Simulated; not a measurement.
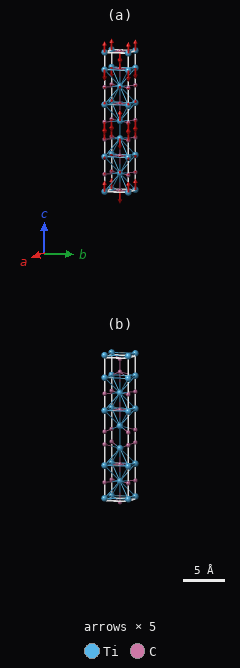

The structure of an interface cell of composition TiC before (top) and after (bottom) a relaxation, at one scale. The red arrows give the displacements (the part carried along by the change of the cell is left out), 5 times their true length.

Style: ball-and-stick. Shown: the cell of the calculation, slightly off an axis.

Case: antiphase boundary on (0 0 1), species swapped.

Level of theory: DFT PBE, scalar-relativistic, plane waves, PAW.

The input:
```yaml
crystal:
  lattice:
    - [3.0637674448, 0.0, 0.0]
    - [0.0, 3.0637674448, 0.0]
    - [0.0, 0.0, 17.3312858899]
  atoms:
    - { symbol: Ti, position: [0.0, 0.0, 0.0] }
    - { symbol: Ti, position: [0.5, 0.5, 0.125] }
    - { symbol: C, position: [0.0, 0.0, 0.125] }
    - { symbol: C, position: [0.5, 0.5, 0.0] }
    - { symbol: Ti, position: [0.0, 0.0, 0.25] }
    - { symbol: Ti, position: [0.5, 0.5, 0.375] }
    - { symbol: C, position: [0.0, 0.0, 0.375] }
    - { symbol: C, position: [0.5, 0.5, 0.25] }
    - { symbol: C, position: [0.0, 0.0, 0.5] }
    - { symbol: C, position: [0.5, 0.5, 0.625] }
    - { symbol: Ti, position: [0.0, 0.0, 0.625] }
    - { symbol: Ti, position: [0.5, 0.5, 0.5] }
    - { symbol: C, position: [0.0, 0.0, 0.75] }
    - { symbol: C, position: [0.5, 0.5, 0.875] }
    - { symbol: Ti, position: [0.0, 0.0, 0.875] }
    - { symbol: Ti, position: [0.5, 0.5, 0.75] }
basis:
  ecutwfc: 420
kpoints:
  mp_grid: { grid: [12, 12, 2] }
hamiltonian:
  xc: pbe
scf:
  occupations: { method: gaussian, width: 0.1 }
output:
  forces: true
  stress: true
  eigenvalues: true
  populations: true
relax:
  adjacent_minimum: "off"
  f_tol: 0.02
  max_steps: 45
  cell: { fix: [a, b, alpha, beta, gamma], stress_tol: 0.1 }
```

Run as
```bash
dft run input.yaml --threads 2 --pin off --max-ram 5120MiB --backend cpu --events-out ev --progress --plain --runs-dir out
```

**Describe what moved and what it gained.**

The largest moves relative to the cell, 0.32 Å, are those of C4, C7, C9 and C14. C7 goes along +c. By element the largest moves are C 0.32 Å, Ti 0.28 Å. Cell: a = b unchanged at 3.064 Å, c 17.331 → 17.810 Å (+2.8 %). Volume +2.8 %. Near-neighbour distances that change, for instance: Ti1–Ti15 2.166 → 2.789 Å, C4–C14 2.166 → 1.577 Å, C14–Ti16 2.166 → 2.628 Å, C10–Ti12 2.166 → 1.985 Å. New near contacts form: C4–C14 (2.17 → 1.58 Å), C7–C9 (2.17 → 1.58 Å). Among the angles between lasting bonds that change: Ti1–C4–Ti1 180.0° → 148.7°, Ti1–C4–Ti2 90.0° → 74.4°, Ti1–C4–Ti1 90.0° → 85.8°. The energy falls by 4.385 eV per cell of the calculation in 9 accepted moves (12 points after the start). The largest force component goes from 5.3 to 0.0031 eV/Å. Pressure: 4.04 GPa at the start and −0.26 GPa at the end. The line search rejected the trial step at point 4 of the run, counted from 0. The SCF was repeated twice at an unchanged geometry on a basis and grid sized afresh for the cell, which shifted the energy by 9.0 meV per cell of the calculation at most.

Run time: the PBE cell relaxation behind this (16 atoms in its input) needed 6.2 min of wall time on 2 threads of Arm Neoverse V1, with a peak memory of 0.88 GiB. The host was shared, and the program was a development build.
